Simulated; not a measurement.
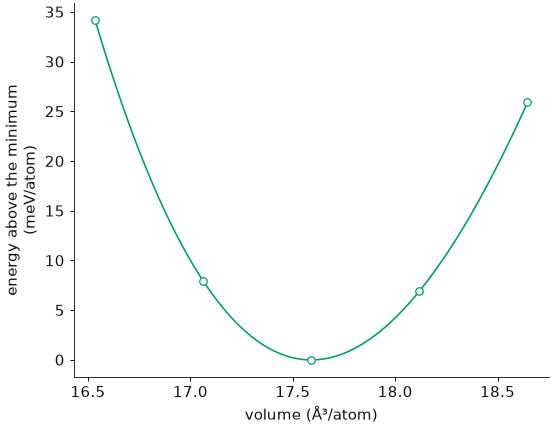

The picture above shows the energy above the minimum against volume.

Calculation: third-order Birch-Murnaghan fit to density functional energies at scaled volumes of the given relaxed cell, shape and atoms relaxed at each volume (as far as symmetry leaves them free); energies count from the fitted minimum; plane waves with PAW datasets, Γ-centred k mesh. Level: r2SCAN, no spin polarisation.

**For which of these solids was it computed?**
A. TaN, P-6m2 (No. 187)
B. Au, Cmcm (No. 63)
C. InAs, F-43m (No. 216)

B, Au: energy above the minimum from 0.0 meV/atom to 34.2 meV/atom, V0 17.59 Å³/atom, B0 150 GPa. The others give: TaN, energy above the minimum from 0.0 meV/atom to 48.3 meV/atom, V0 10.77 Å³/atom, B0 359 GPa; InAs, energy above the minimum from 0.0 meV/atom to 20.9 meV/atom, V0 28.5 Å³/atom, B0 57.2 GPa.

For InAs, limits of the calculation: a crossing between the sampled k points may be missed; the gap is small or closes, and spin-orbit coupling could change it; narrow smearing for a metal.

Time and hardware: 15 of the runs behind this (inputs of 2 atoms) took 12 s to 2.7 min of wall time each (median 66 s), on one thread of various AMD EPYC and Intel Xeon processors. The hosts were shared, so the times are rough. The program was a development build.
